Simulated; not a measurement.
**A series of single points on SiO2**

System: SiO2 (6 atoms in the cell).
Method: DFT PBE, scalar-relativistic, plane waves, PAW, no spin polarisation.

The 8 runs differ only in the geometry, by a shift of atoms along one path in a fixed cell. The shift s is measured from run 5: O3 moves along the Cartesian direction (0.71, −0.71, 0.00), and O4, O5 and O6 with it in fixed proportion. The structure derives from a Materials Project entry.

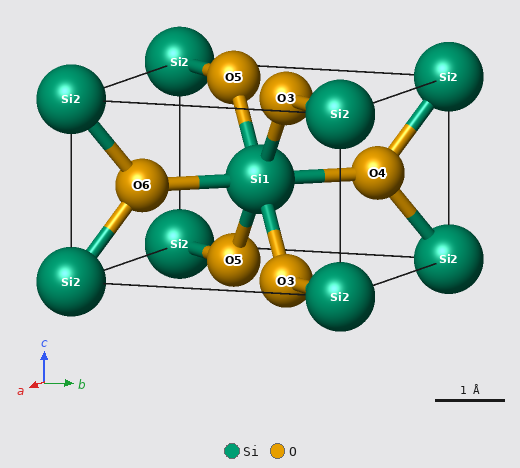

Figure 1. The structure of run 5 (ball-and-stick view of the cell of the calculation, seen slightly off an axis; atoms are numbered from 1 in the order of the input). An atom can appear more than once, as a periodic image.

### Input of run 5
```yaml
crystal:
  lattice:
    - [4.2361165343, 0.0, 0.0]
    - [0.0, 4.2361165343, 0.0]
    - [0.0, 0.0, 2.6904781063]
  atoms:
    - { symbol: Si, position: [0.5, 0.5, 0.5] }
    - { symbol: Si, position: [0.0, 0.0, 0.0] }
    - { symbol: O, position: [0.7055344683, 0.6804959651, 0.0] }
    - { symbol: O, position: [0.2055344683, 0.8195040349, 0.5] }
    - { symbol: O, position: [0.2944655317, 0.3195040349, 0.0] }
    - { symbol: O, position: [0.7944655317, 0.1804959651, 0.5] }
basis:
  ecutwfc: 420
kpoints:
  mp_grid: { grid: [6, 6, 8] }
hamiltonian:
  xc: pbe
scf:
  occupations: { method: gaussian, width: 0.05 }
output:
  forces: true
  stress: true
  eigenvalues: true
```

Command:
```bash
dft run input.yaml --threads 2 --pin off --max-ram 5120MiB --backend cpu --events-out ev --progress --plain --runs-dir out
```

Run 4 differs from it as follows:
```diff
-    - { symbol: O, position: [0.7055344683, 0.6804959651, 0.0] }
-    - { symbol: O, position: [0.2055344683, 0.8195040349, 0.5] }
-    - { symbol: O, position: [0.2944655317, 0.3195040349, 0.0] }
-    - { symbol: O, position: [0.7944655317, 0.1804959651, 0.5] }
+    - { symbol: O, position: [0.7013613844, 0.684669049, 0.0] }
+    - { symbol: O, position: [0.2013613844, 0.815330951, 0.5] }
+    - { symbol: O, position: [0.2986386156, 0.315330951, 0.0] }
+    - { symbol: O, position: [0.7986386156, 0.184669049, 0.5] }
```

### Results, with one run withheld

| run | shift s of O3 (Å) | free energy per atom, from the lowest run given (meV) | pressure (GPa) | gap on the mesh (eV) | force along the path (eV/Å) |
| --- | --- | --- | --- | --- | --- |
| 1 | −0.2750 | 43.94 | −2.89 | 5.18 | 3.030 |
| 2 | −0.1750 | 9.40 | −0.79 | 5.08 | 1.246 |
| 3 | −0.0500 | 0.00 | −0.05 | 5.04 | −0.290 |
| 4 | −0.0250 | ? | ? | ? | ? |
| 5 | 0.0000 | 4.93 | −0.45 | 5.06 | −0.905 |
| 6 | 0.0500 | 15.36 | −1.21 | 5.11 | −1.622 |
| 7 | 0.0750 | 22.97 | −1.71 | 5.13 | −2.039 |
| 8 | 0.1000 | 32.42 | −2.28 | 5.16 | −2.506 |

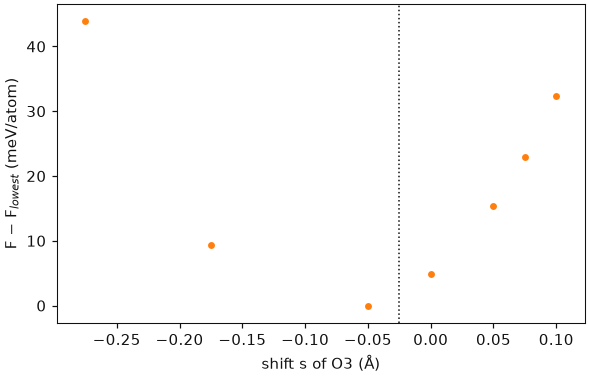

Figure 2. Free energy per atom of the runs given; the dotted line marks run 4.

Fit the runs given and predict run 4.

A cubic polynomial in the coordinate, fitted to the 7 runs given, misses them by at most 0.60 meV per atom. With x = s + 0.0393, it reads F = 0.13449 + 79.948 x + 1089 x² − 157.02 x³ (meV per atom). At run 4 it gives 1.50 meV per atom, and the run itself gives 1.83. The slope of the fit gives a force −dF/ds of −0.666 eV/Å along the path (summed over the atoms that move), and the printed forces give −0.589 eV/Å. The fit has its minimum at s = −0.0757 Å. The gap on the mesh lies between 5.04 eV (run 3) and 5.18 eV (run 1); run 4 has 5.05 eV. These are gaps of this functional on this mesh, which can miss the band edges; they aren't the measured gap.

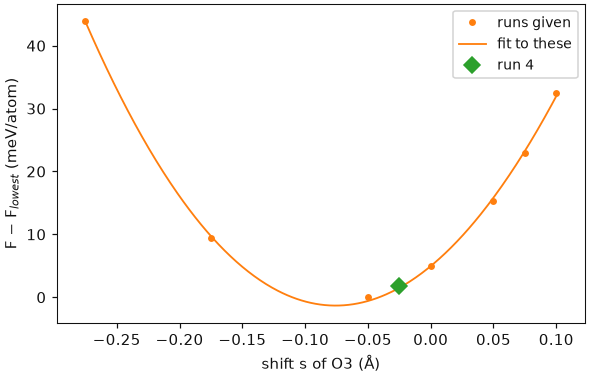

Figure 3. The fit and the withheld run.

### Output, shortened to warnings, some set-up lines, iterations and results (run 4)
```
Basis set: ecut = 420 eV, 961 PW (Γ), exchange–correlation on 60×60×36 points (8 copies of the dense FFT grid, shifted against one another)
Symmetry: 8 space group operations
k-points: 80 of 288
Initial density: superposition of atomic densities (neutral atoms: chi_scale 0, normalization atom), corrected by the library's trained network
[...]
SCF iter   1: F=—  HF=-3547.003282 eV  |F-HF|=—  |Δ(HF+E_count)|=         —  Δρ=2.80e-3  dr2=1.21e-3  ethr=1.77e-3  ⟨swp⟩=5.9  Hψ=9587  notcnv=0  defer=1
SCF iter   2: F=—  HF=-3547.004233 eV  |F-HF|=—  |Δ(HF+E_count)|=   9.52e-4  Δρ=1.45e-3  dr2=3.26e-4  ethr=3.79e-6  ⟨swp⟩=2.0  Hψ=3602  notcnv=0  defer=5
SCF iter   3: F=—  HF=-3547.004345 eV  |F-HF|=—  |Δ(HF+E_count)|=   1.12e-4  Δρ=6.16e-4  dr2=5.35e-5  ethr=1.02e-6  ⟨swp⟩=2.0  Hψ=2570  notcnv=0
SCF iter   4: F=—  HF=-3547.004409 eV  |F-HF|=—  |Δ(HF+E_count)|=   6.39e-5  Δρ=9.83e-5  dr2=3.16e-6  ethr=1.67e-7  ⟨swp⟩=2.1  Hψ=2857  notcnv=0
SCF iter   5: F=-3547.004409 eV  HF=-3547.004409 eV  |F-HF|=3.41e-8  |Δ(HF+E_count)|=   6.26e-7  Δρ=1.91e-5  dr2=7.61e-8  ethr=9.87e-9  ⟨swp⟩=2.0  Hψ=2659  notcnv=0
SCF iter   6: F=-3547.004409 eV  HF=-3547.004409 eV  |F-HF|=2.32e-10  |Δ(HF+E_count)|=   5.52e-8  Δρ=4.40e-6  dr2=4.78e-9  ethr=2.38e-10  ⟨swp⟩=5.3  Hψ=7255  notcnv=0
SCF 1 converged in 6 iterations: F = -3547.004409 eV  dr2 = 4.78e-9
SCF converged after 6 iterations
Free energy (F): -3547.004409 eV
Harris-Foulkes:  -3547.004409 eV  (|F-HF|=2.32e-10)
Internal energy: -3547.004409 eV  (E = F + TS)
E sigma→0 (E₀):  -3547.004409 eV
Fermi energy:    12.500546 eV
--- Per-component energies (eV) ---
  E_band       = 53.177139
  E_kinetic    = 810.476188
  E_local      = -1243.698460  (includes V_loc(G=0)·N_el)
  E_nonlocal   = 235.647028
  E_hartree    = 440.531558
  E_xc         = -411.016790
  E_vxc        = -478.391200  (∫ρ·V_xc dr)
  E_paw        = -1661.162623  (= ΣΔE_a)
  E_vpaw       = -151.931716  (= ΣTr[D̂ρ^β])
  E_aug_tail   = 0.010309  (compensation charges beyond the density's cutoff)
  E_ewald      = -1717.791619
  E_smearing   = -0.000000  (= −TS)
  E_closure    = 0.000000  (closes the sum)
  Σ components = -3547.004409   (vs F -3547.004409, Δ=0.00e0)
--- Forces (eV/Å), atoms counted from 1 ---
  atom   1  Si     0.00000000     0.00000000     0.00000000
  atom   2  Si    -0.00000000     0.00000000     0.00000000
  atom   3  O     -0.11389689     0.09422405     0.00000000
  atom   4  O     -0.11389689    -0.09422405     0.00000000
  atom   5  O      0.11389689    -0.09422405     0.00000000
  atom   6  O      0.11389689     0.09422405     0.00000000
  max |Σ_I F_I| component: 2.78e-17 eV/Å
--- Stress (GPa, compression-positive) ---
       -2.383468       0.000000       0.000000
        0.000000       1.976285       0.000000
        0.000000       0.000000      -0.195935
  P = ⅓ Tr σ = -0.2010 GPa (-2.010 kbar)
```

Cost: 8 timed runs behind this (PBE single point; inputs of 6 atoms) took 0.71 to 0.76 s of wall time each (median 0.74 s), on 2 threads of AMD EPYC 9R45 (Zen 5). The hosts were shared with other jobs. The program was a development build.
